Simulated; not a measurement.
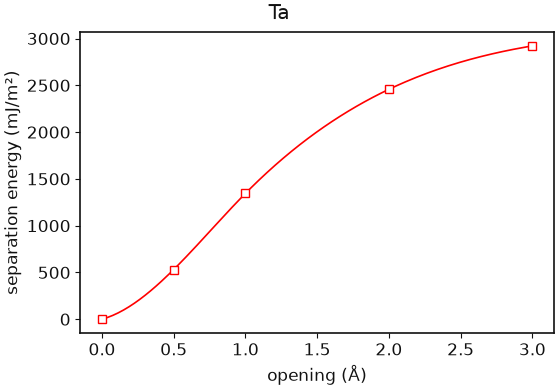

The plot gives the computed separation energy against opening for Ta, space group P6_322 (No. 182).

The given structure:
```
CELL_PARAMETERS angstrom
-4.97045 0.00000 0.00000
-2.48523 -4.30454 0.00000
0.00000 0.00000 16.73674
ATOMIC_POSITIONS crystal
Ta 0.32317 0.67683 0.43750
Ta 0.32317 0.67683 0.93750
Ta 0.67683 0.00000 0.93750
Ta 0.67683 0.00000 0.43750
Ta 0.00000 0.32317 0.43750
Ta 0.00000 0.32317 0.93750
Ta 0.67683 0.32317 0.18750
Ta 0.67683 0.32317 0.68750
Ta 0.32317 0.00000 0.18750
Ta 0.32317 0.00000 0.68750
Ta 0.00000 0.67683 0.18750
Ta 0.00000 0.67683 0.68750
Ta 0.66667 0.66667 0.31250
Ta 0.66667 0.66667 0.81250
Ta 0.33333 0.33333 0.06250
Ta 0.33333 0.33333 0.56250
```

Calculation: rigid opening of a crystal across a plane by lengthening cell vector c along the normal, one cut a cell, unrelaxed, by plane-wave density functional theory with PAW datasets, free energies less that of the undisturbed cell; scalar-relativistic. Level: PBEsol, no spin polarisation.

wave cutoff 420 eV; k mesh 9×9×3; occupations Gaussian; smearing width 0.15 eV; k shift (0, 0, 0) (mesh steps); start relaxed; height of the cut 0 (fraction of cell vector c).

From this curve and the settings, what does the calculation give for the traction at the same points?

The traction goes from −0.03 GPa at opening 0.0 Å to 2.61 GPa at 3.0 Å, not monotonically, with a high of 16.30 GPa at 0.5 Å.

| opening (Å) | traction (GPa) |
| --- | --- |
| 0.0 | −0.03 |
| 0.5 | 16.30 |
| 1.0 | 15.05 |
| 2.0 | 7.31 |
| 3.0 | 2.61 |

Cost: 5 of the runs behind this (PBEsol single point; inputs of 16 atoms) took 47 s to 2.6 min of wall time each (median 1.8 min), on 2 threads of Intel Xeon Platinum 8259CL (Skylake/Cascade Lake). Launch command: `dft run input.yaml --threads 2 --pin off --max-ram 5120MiB --backend cpu --events-out ev --progress --plain --runs-dir out`. The hosts were shared with other jobs. The program was a development build.
